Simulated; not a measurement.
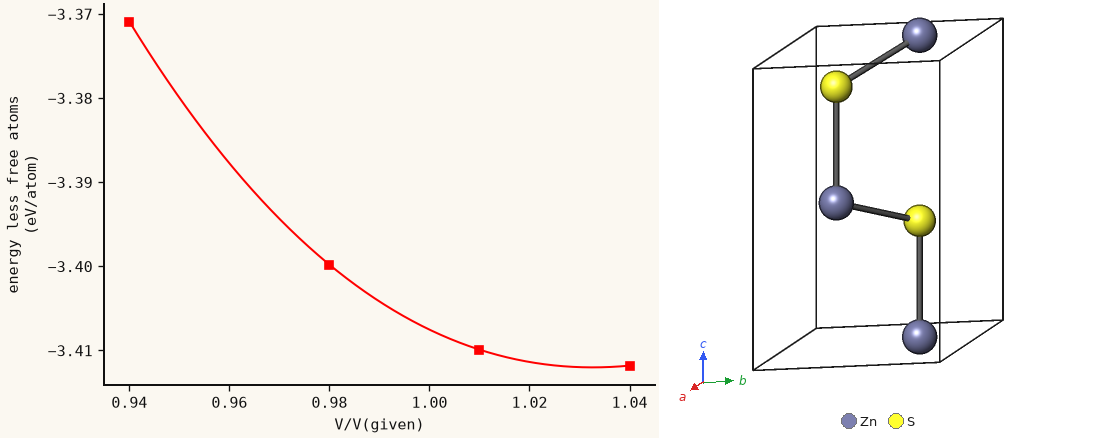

Plotted: energy less free atoms against V/V(given) for ZnS, space group P6_3mc (No. 186). The conventional cell is drawn beside the plot.

Cell as given: a = 3.811 Å, b = 3.811 Å, c = 6.234 Å, α = 90.00°, β = 90.00°, γ = 120.00°; 4 atoms.

Method: periodic Kohn-Sham DFT of a crystal at fixed atoms, scaled to the stated factor times the given cell, energy less spherical unpolarised free atoms. Level: PBE.

method all-electron LAPW; relativity scalar; k mesh 8×8×5; occupations Fermi–Dirac; smearing width 0.03 eV; basis error target 1 (meV/atom); nucleus Gaussian.

V(given) is 19.60 Å³/atom.

Q: What does the energy less free atoms do across the range?

A: It falls from −3.3709 eV/atom at V/V(given) 0.94 to −3.4118 eV/atom at 1.04.

Note: the atomic fractions, and in a volume scan the shape, are frozen while scaling, which makes layered, chain and framework solids too stiff.

Time and hardware: 4 timed runs behind this (inputs of 4 atoms) took 34 to 41 s of wall time each, on one thread of Intel Xeon Platinum 8488C (Sapphire Rapids). The hosts were shared with other jobs. The program was a development build.
